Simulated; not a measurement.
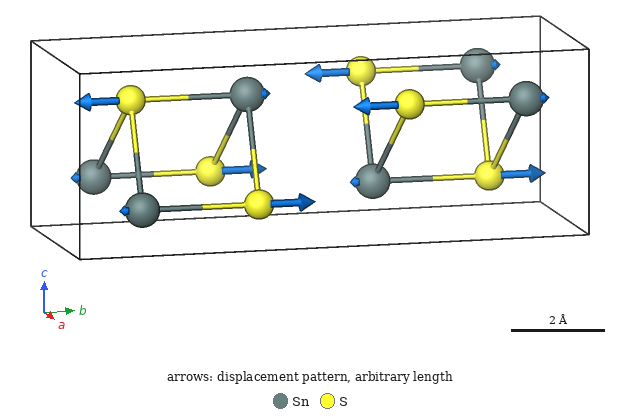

Lattice vibrations of a crystal of SnS, space group Cmcm (No. 63), at the zone centre. The optical levels lie at 65i, 15, 32, 49, 101, 171, 172, 209, 239 cm⁻¹. One mode is drawn. The blue arrows give the relative displacements of the atoms. Style: ball-and-stick. Shown: the conventional cell (2 times the calculation's cell), slightly off an axis. Lengths and directions refer to the drawn axes.

The calculation used DFT PBE+D3(BJ), scalar-relativistic, plane waves, PAW. (plane-wave cutoff 420 eV; k-point mesh 10 × 10 × 10; occupations gaussian; smearing width 0.02 eV; no spin polarisation)

Frequencies are those without the non-analytic (LO–TO) term.

Question: Which of these frequencies is the drawn mode's?

Answer: The level at 239 cm⁻¹. This is the A_g mode, the highest optical level (1 lower level is imaginary, so the structure is unstable), Raman-active by symmetry. All motion is along b; atoms of one kind move against one another, with no net shift of any sublattice; it stretches short S–Sn bonds (2.60 Å); the kinetic energy is shared as S 86 %, Sn 14 %.

Cost: a run of the PBE+D3(BJ) phonon calculation behind this took 77 s on 2 threads of Intel Xeon 6975P-C (Granite Rapids), with a peak memory of 1.8 GiB. Command: `dft run input.yaml --threads 2 --pin off --max-ram 7168MiB --backend cpu --events-out ev --progress --plain --runs-dir out`. The host was shared, and the program was a development build.
